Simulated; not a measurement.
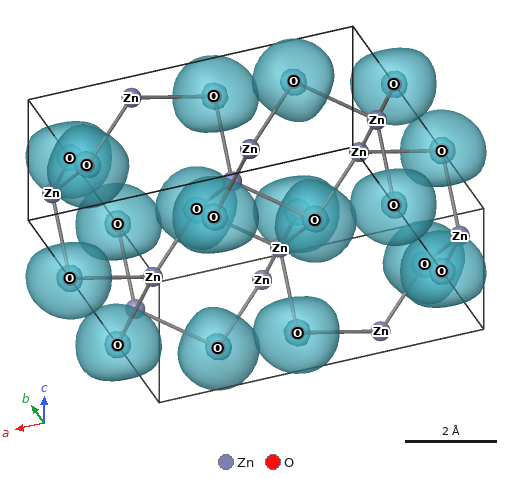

ZnO. Isosurface of the electron localisation function at 0.6 (cyan), seen at an oblique angle. Core shells and regions of very low density are left out. Sticks mark near contacts.

Space group C2/m; a point of a scan over the structure, not its minimum; a structure from a database of computed crystals, not necessarily the ambient phase; not relaxed (largest force 1.5 eV/Å); computed pressure about −5 GPa in this cell; PAW files of the earlier set (soft_1).

Computed with DFT LDA, scalar-relativistic, plane waves, PAW.

In a PAW calculation such maps are meaningful between the atoms, not at the nuclei.

```yaml
crystal:
  lattice:
    - [5.43840, -5.43840, 0.00000]
    - [5.43840, 5.43840, 0.00000]
    - [0.00000, 0.00000, 3.20550]
  atoms:
    - { symbol: Zn, position: [0.00000, 0.18228, 0.50000] }
    - { symbol: Zn, position: [0.50000, 0.68228, 0.50000] }
    - { symbol: Zn, position: [0.50000, 0.31772, 0.50000] }
    - { symbol: Zn, position: [0.00000, 0.81772, 0.50000] }
    - { symbol: Zn, position: [0.68228, 0.00000, 0.82343] }
    - { symbol: Zn, position: [0.18228, 0.50000, 0.82343] }
    - { symbol: Zn, position: [0.31772, 0.00000, 0.17657] }
    - { symbol: Zn, position: [0.81772, 0.50000, 0.17657] }
    - { symbol: O, position: [0.81784, 0.00000, 0.34580] }
    - { symbol: O, position: [0.31784, 0.50000, 0.34580] }
    - { symbol: O, position: [0.18216, 0.00000, 0.65420] }
    - { symbol: O, position: [0.68216, 0.50000, 0.65420] }
    - { symbol: O, position: [0.50000, 0.18216, 0.00000] }
    - { symbol: O, position: [0.00000, 0.68216, 0.00000] }
    - { symbol: O, position: [0.00000, 0.31784, 0.00000] }
    - { symbol: O, position: [0.50000, 0.81784, 0.00000] }
```

Q: Identify the bonds, lone pairs and shells in this picture.

A: At this value the surface marks out eight regions wrapped around O (the valence shell of each), counted in one cell of 16 atoms. Regions shared between cells count once. Profiles from the grid: Zn–O (1.85 Å): the ELF peaks at about 0.80 in the valence shell of O, 0.6 Å from its nucleus, and is about 0.30 at the midpoint; no shared electron pair shows on this line. Zn–O (1.91 Å): the ELF peaks at about 0.80 in the valence shell of O, 0.6 Å from its nucleus, and is about 0.25 at the midpoint; no shared electron pair shows on this line.

Q: Metal or insulator at this level of theory?

A: It is gapped, with a Kohn–Sham gap of 0.87 eV on the k-point mesh, an upper bound to the gap of this method.

Cost: the LDA single point behind this (8 atoms in its input) took 16 s on 4 threads of Arm Neoverse V1, with a peak memory of 0.67 GiB. Command: `dft run input.yaml --threads 4 --pin off --max-ram 8192MiB --backend cpu --events-out ev --progress --plain --runs-dir out`. The host was shared, and the program was a development build.
